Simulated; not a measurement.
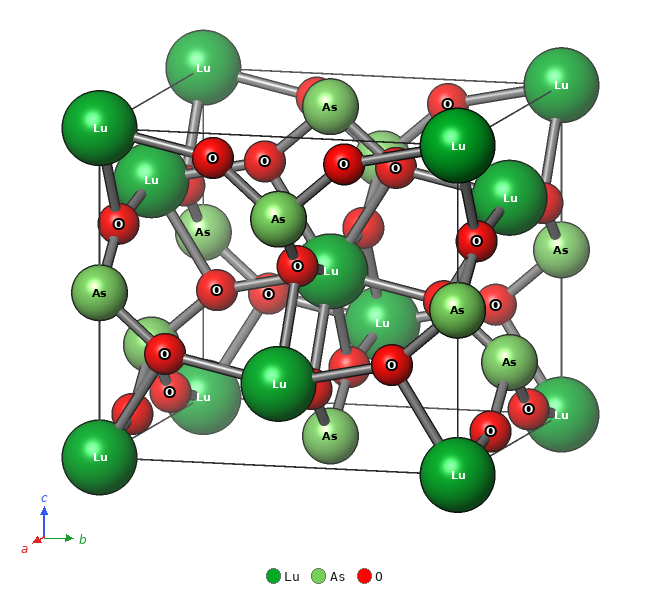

Ball-and-stick drawing of the structure, looking slightly off an axis. The conventional unit cell is outlined; an atom on or near a face, edge or corner is repeated at each equivalent position. Cell: a = 6.92 Å, b = 6.92 Å, c = 6.20 Å, α = 90.00°, β = 90.00°, γ = 90.00°.

The geometry is that of a structure as deposited in the Crystallography Open Database, scaled to 98.8 % of the listed volume, without relaxation. It was run through an electronic-structure code as a DFT input.

Q: Caption:

A: This is LuAsO$_{4}$. Its lattice is body-centred tetragonal, its space group I4_1/amd (No. 141). There are 24 atoms in the cell: 4 Lu, 4 As, 16 O. The coordination shell of Lu holds eight O at about 2.2 to 2.4 Å. Each As atom has four O in a distorted tetrahedral arrangement at about 1.7 Å around it. The coordination shell of O holds two Lu and one As (about 2.2 to 2.4 Å to Lu, 1.7 Å to As). The bonds build a three-dimensional framework.

Calculation details: unnamed code, DFT, PAW plane waves, PBE; a cutoff energy of 420 eV, k-points about 0.23 Å⁻¹ apart, Fermi-Dirac smearing of 0.1 eV, no spin polarisation.

Q: What is the electronic character?

A: An insulator at this level, with a gap of 4.26 eV on the k-mesh.

Q: How charged are the atoms, by the Bader scheme?

A: Lu +2.25 e; As +2.77 e; O -1.26 e.

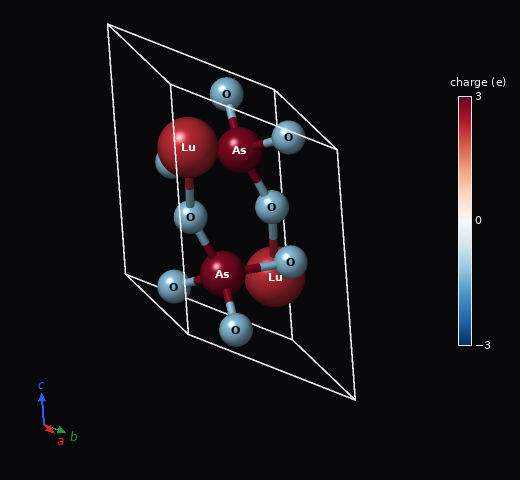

The atoms coloured by those charges. The run's cell of 12 atoms is drawn, so axes and origin can differ from the first picture.

Q: Is this the optimised geometry for these settings?

A: No. The largest force is 0.93 eV/Å, on O. The pressure is 9.8 GPa, so the cell would expand.

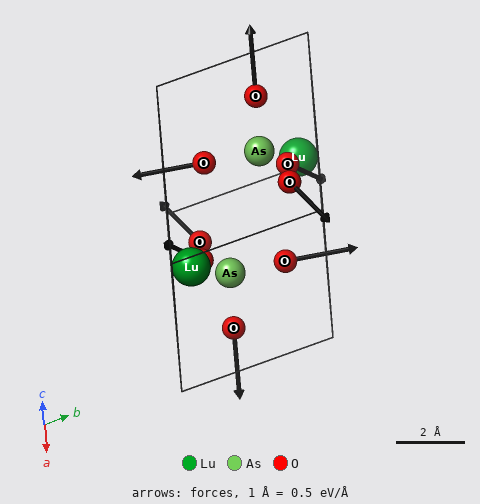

The forces as arrows. The run's cell of 12 atoms is drawn, so axes and origin can differ from the first picture.

Timing: the run behind this (12 atoms in its input) needed 98 s of wall time on one thread (processor not recorded). The program was a development build.
